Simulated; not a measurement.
Consider Al2Cu.

```
Al Cu
1.0
     4.04926    0.00000    0.00000
    -2.02463    2.02463   -2.86301
     0.00000    8.91500    6.30341
Al Cu
6 3
Cartesian
  2.0246 4.0492 1.4315
  2.0246 8.9150 2.0089
  -0.0001 2.0246 -1.4315
  4.0492 2.0246 1.4315
  0.0000 6.8904 2.0089
  2.0246 8.9150 4.8719
  0.0000 4.0492 0.0000
  2.0246 6.8904 3.4404
  4.0492 0.0000 0.0000
```

Space group P-3m1 (the run itself found C2/m); a cell that goes back to a database of computed crystals (as listed there, or changed since), not necessarily the ambient phase; not relaxed (largest force 0.5 eV/Å); computed pressure about −3 GPa in this cell; computed without spin polarisation.

Level of theory: DFT PBEsol, scalar-relativistic, plane waves, PAW.

What will maps of the valence pseudo-density and electron localisation function show?

Answer. Al–Cu (2.48 Å): the density is about 0.33 e/Å³ at the midpoint; the ELF peaks at about 0.70 between the atoms.

Does the calculation make it a metal, or give it a gap?

Answer. It is metallic or semimetallic at this level of theory: no gap opens.

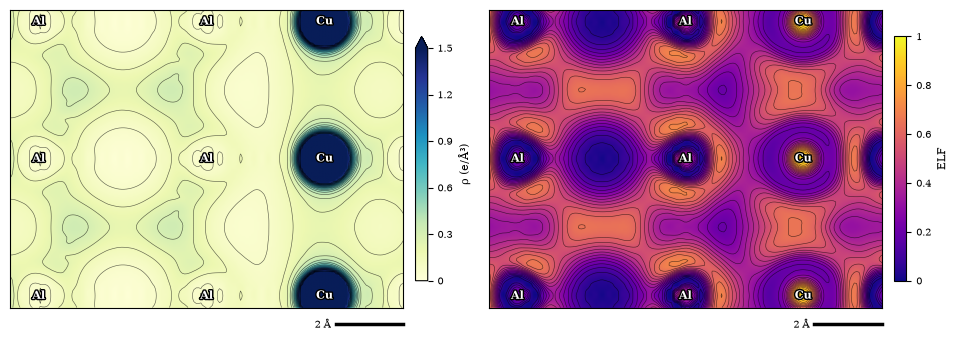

Computed valence pseudo-density and electron localisation function on the (11̄0) plane of the conventional cell, in this order. 

The density is the valence pseudo-density of a PAW calculation; it isn't the true density close to the nuclei.

Time and hardware: the PBEsol single point behind this (9 atoms in its input) took 38 s (wall time) on 2 threads of Intel Xeon Platinum 8488C (Sapphire Rapids), with a peak memory of 1.3 GiB. Launch command: `dft run input.yaml --threads 2 --pin off --max-ram 5120MiB --backend cpu --events-out ev --progress --plain --runs-dir out`. The host was shared, so the time is rough. The program was a development build.
